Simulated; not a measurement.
Consider CeSiI.

The calculation's input:

```
crystal:
  lattice:
    - [4.1976715464, 0.0, 0.0]
    - [-2.0988357732, 3.635290196, 0.0]
    - [0.0, 0.0, 12.16839672]
  atoms:
    - { symbol: Ce, position: [0.0, 0.0, 0.164756], spin: 1.0 }
    - { symbol: Ce, position: [0.0, 0.0, 0.835244], spin: 1.0 }
    - { symbol: I, position: [0.6666666667, 0.3333333333, 0.65759702] }
    - { symbol: I, position: [0.3333333333, 0.6666666667, 0.34240298] }
    - { symbol: Si, position: [0.6666666667, 0.3333333333, 0.00508944] }
    - { symbol: Si, position: [0.3333333333, 0.6666666667, 0.99491056] }
hamiltonian:
  xc: pbesol
  pseudopotentials: { kind: paw }
magnetization:
  spin_polarized: true
kpoints:
  mp_grid: { grid: [7, 7, 3] }
scf:
  occupations: { method: fermi_dirac, width: 0.05 }
output:
  forces: true
  stress: true
  eigenvalues: true
  write_density: true
  write_potential: true
  elf: true
  volumetric_format: npy
```

Command:

```sh
dft run input.yaml --threads 2 --pin off --max-ram 5632MiB --backend cpu --events-out ev --progress --plain --runs-dir out
```

Below, planes, directions and counts refer to the conventional cell (a = 4.20 Å, b = 4.20 Å, c = 12.17 Å, α = 90.00°, β = 90.00°, γ = 120.00°).

Space group P-3m1; a structure from a database of computed crystals, not necessarily the ambient phase; computed pressure about −4 GPa in this cell; the SCF solution may not be the lowest one; no Hubbard U on the f states and no spin–orbit coupling; spin-polarised.

All numbers below come from an electronic-structure code, Kohn-Sham DFT of a periodic cell, PBEsol, built-in PAW.

> What will maps of the valence pseudo-density, electron localisation function and spin density show?

Ce–Si (3.11 Å): ρ at the midpoint is about 0.19 e/Å³; the ELF peaks at about 0.70 in the valence shell of Si, 0.9 Å from its nucleus, and drops to about 0.15 between the two atoms.
Ce–I (3.25 Å): the density is about 0.2 e/Å³ at the midpoint; the ELF peaks at about 0.75 in the valence shell of I, 1.3 Å from its nucleus, and drops to about 0.15 between the two atoms; no shared electron pair shows on this line.
Ce–Si (3.19 Å): ρ is about 0.18 e/Å³ halfway; the ELF peaks at about 0.70 in the valence shell of Si, 1.0 Å from its nucleus, and drops to about 0.15 between the two atoms.
The spin density sits on Ce: +0.8 μB (×2) in one cell of 6 atoms: parallel moments (a ferromagnetic arrangement) in this solution. The cell of the calculation (6 atoms) carries 1.7 μB of net spin moment.

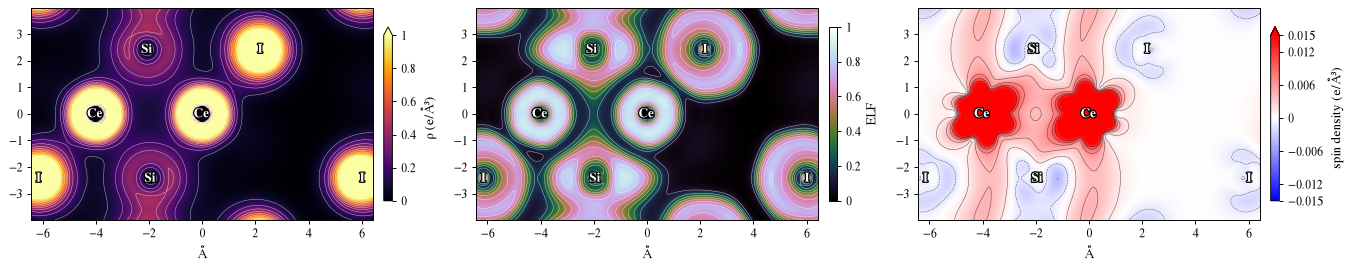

Computed valence pseudo-density, electron localisation function and spin density on the (110) plane of the conventional cell, in this order. 

In a PAW calculation such maps are meaningful between the atoms, not at the nuclei.
